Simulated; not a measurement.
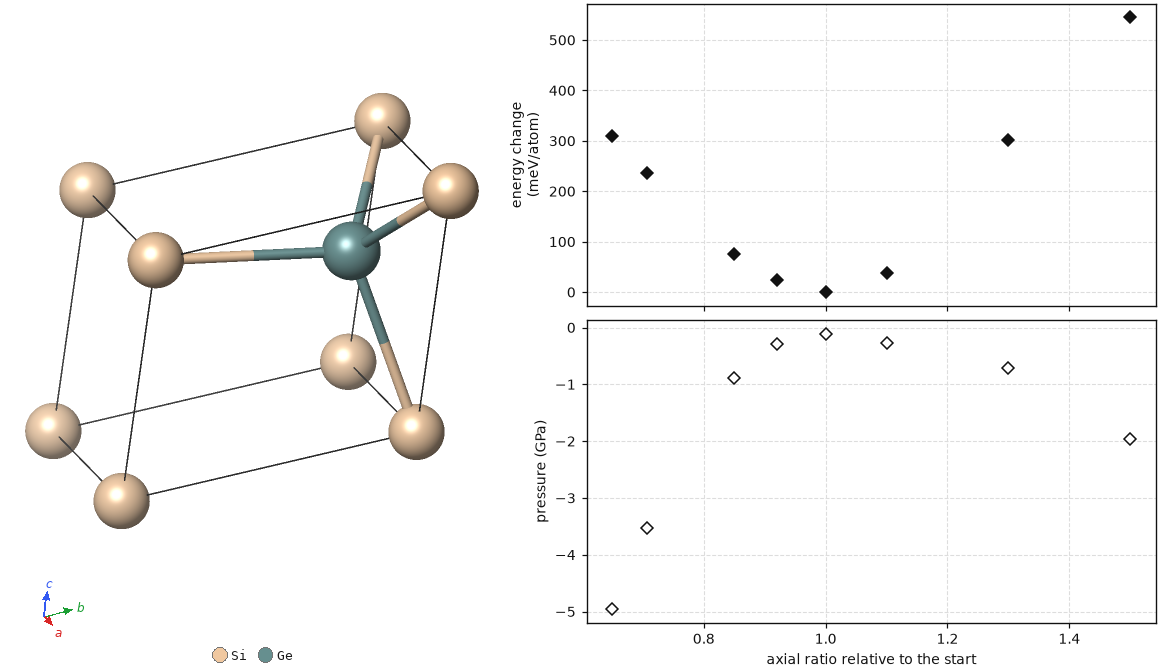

The plot gives the computed energy change and pressure against relative axial ratio for SiGe, space group F-43m (No. 216). The cell is drawn beside the plot.

Starting cell:
```xyz
2
Lattice="0.0000 2.7715 2.7715 2.7715 0.0000 2.7715 2.7715 2.7715 0.0000" Properties=species:S:1:pos:R:3 pbc="T T T"
Si    0.0000    0.0000    0.0000
Ge    4.1572    4.1572    4.1572
```

How it was computed, with an electronic-structure code: deformation of a crystal at fixed volume, lengths along the axis scaled against those across it, fractional coordinates fixed, by plane-wave density functional theory with PAW datasets, free energies less that of the undisturbed cell, pressure positive in compression; scalar-relativistic. Level: PBEsol, no spin polarisation.

- wave cutoff: 420 eV
- k mesh: 12×12×12
- occupations: Gaussian
- smearing width: 0.05 eV
- k shift: (0, 0, 0) (mesh steps)
- start: as given
- path: tetragonal
- axis direction: (0, 0, 1) (Cartesian unit vector)

The points at relative axial ratio 0.780, 1.200 and 1.414 are left out of the plot. What values does the calculation give there?

| axial ratio relative to the start | energy change (meV/atom) | pressure (GPa) |
| --- | --- | --- |
| 0.780 | 148 | −2.000 |
| 1.200 | 146 | −0.476 |
| 1.414 | 464 | −1.113 |

Limits of the calculation: gap closes along the scan on a mesh chosen for the insulator; reference crystal is not relaxed.

Time and hardware: 11 of the runs behind this (PBEsol single point; inputs of 2 atoms) took 3.8 to 8.8 s of wall time each (median 8 s), on one thread (processor not recorded). The program was a development build.
